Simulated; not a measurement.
System: Sr₂BBrN₂.

```xyz
18
Lattice="4.0449 0.0000 0.0000 -2.0225 3.5030 0.0000 0.0000 0.0000 25.9480" Properties=species:S:1:pos:R:3 pbc="T T T"
Sr    0.0000    0.0000    6.4662
Sr    2.0225    1.1677   15.1155
Sr    0.0000    2.3353   23.7650
Sr    2.0225    1.1677    2.1830
Sr    0.0000    2.3353   10.8325
Sr    0.0000    0.0000   19.4818
B     0.0000    2.3353    4.3248
B     0.0000    0.0000   12.9740
B     2.0225    1.1677   21.6233
Br    0.0000    0.0000    0.0000
Br    2.0225    1.1677    8.6493
Br    0.0000    2.3353   17.2988
N     0.0000    2.3353    2.9892
N     0.0000    0.0000   11.6385
N     2.0225    1.1677   20.2877
N     0.0000    2.3353    5.6603
N     0.0000    0.0000   14.3096
N     2.0225    1.1677   22.9588
```

Space group R-3m; a structure from a database of computed crystals, not necessarily the ambient phase; changed on purpose from its base cell (volume × 0.94, shape and atoms relaxed); computed pressure about 3 GPa in this cell.

All numbers below come from DFT r2SCAN, scalar-relativistic, plane waves, PAW.

Predict the valence pseudo-density and electron localisation function between the atoms.

Answer. B–N (1.34 Å): the density is about 2.2 e/Å³ at the midpoint; the ELF peaks at about 0.85 between the atoms (inside overlapping PAW spheres, so only a guide); a polar covalent bond.

Does the calculation make it a metal, or give it a gap?

Answer. It is gapped, with a Kohn–Sham gap of 3.0 eV on the k-point mesh, an upper bound to the gap of this method.

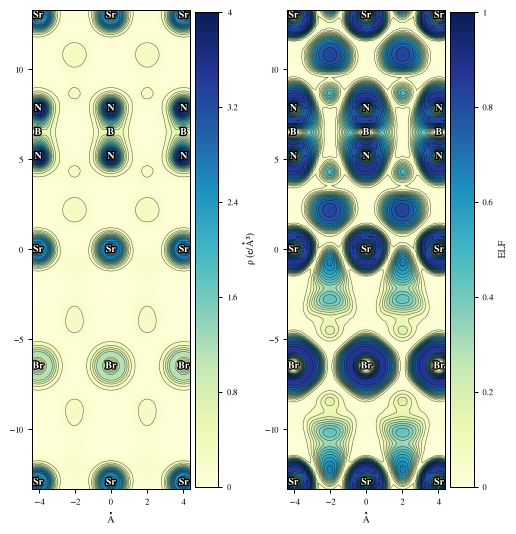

Computed valence pseudo-density and electron localisation function on the (010) plane of the conventional cell, in this order. 

In a PAW calculation such maps are meaningful between the atoms, not at the nuclei.

The r2SCAN fixed-volume relaxation behind this (6 atoms in its input) took 3.1 min of wall time on one thread of AMD EPYC (Zen 3), with a peak memory of 0.75 GiB. Launch command: `dft run input.yaml --threads 1 --pin off --max-ram 2560MiB --backend cpu --events-out ev --progress --plain --runs-dir out`. The host was shared, and the program was a development build.
